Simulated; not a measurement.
System: In₂SbAs, space group R3m (No. 160).

The given structure:
```
CELL_PARAMETERS angstrom
0.00000 2.57368 -7.29071
-4.45774 0.00000 0.00000
-2.22887 11.58154 0.00000
ATOMIC_POSITIONS crystal
In 0.01485 0.66832 0.53697
In 0.01485 0.00165 0.87030
In 0.01485 0.33498 0.20363
In 0.48594 0.83177 0.21006
In 0.48594 0.16510 0.54339
In 0.48594 0.49844 0.87673
Sb 0.87292 0.87477 0.12406
Sb 0.87292 0.20810 0.45740
Sb 0.87292 0.54144 0.79073
As 0.37630 0.70848 0.45665
As 0.37630 0.04181 0.78998
As 0.37630 0.37514 0.12331
```

Computed with an electronic-structure code: rigid opening of a crystal across a plane by lengthening cell vector c along the normal, one cut a cell, unrelaxed, by plane-wave density functional theory with PAW datasets, free energies less that of the undisturbed cell; scalar-relativistic. Level: PBEsol, no spin polarisation.

wave cutoff 420 eV; k mesh 7×11×5; occupations Gaussian; smearing width 0.15 eV; k shift (0, 0, 0) (mesh steps); start relaxed; height of the cut 0 (fraction of cell vector c).

Predict the separation energy and traction against opening. The opening takes the values 0.0, 0.5, 1.0, 3.0 Å.

The separation energy rises from 0.0 mJ/m² at opening 0.0 Å to 1511.8 mJ/m² at 3.0 Å. The traction goes from −0.01 GPa at opening 0.0 Å to 0.57 GPa at 3.0 Å, not monotonically, with a high of 9.99 GPa at 0.5 Å.

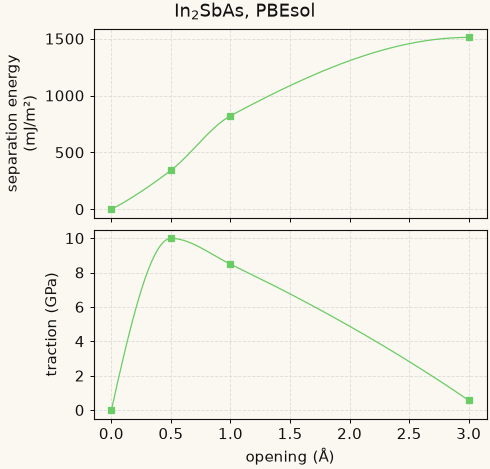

Cost: 4 of the runs behind this (PBEsol single point; inputs of 12 atoms) took 2.4 to 3.6 min of wall time each, on 2 threads of AMD EPYC 9R45 (Zen 5). Launch command: `dft run input.yaml --threads 2 --pin off --max-ram 5120MiB --backend cpu --events-out ev --progress --plain --runs-dir out`. The hosts were shared, so the times are rough. The program was a development build.
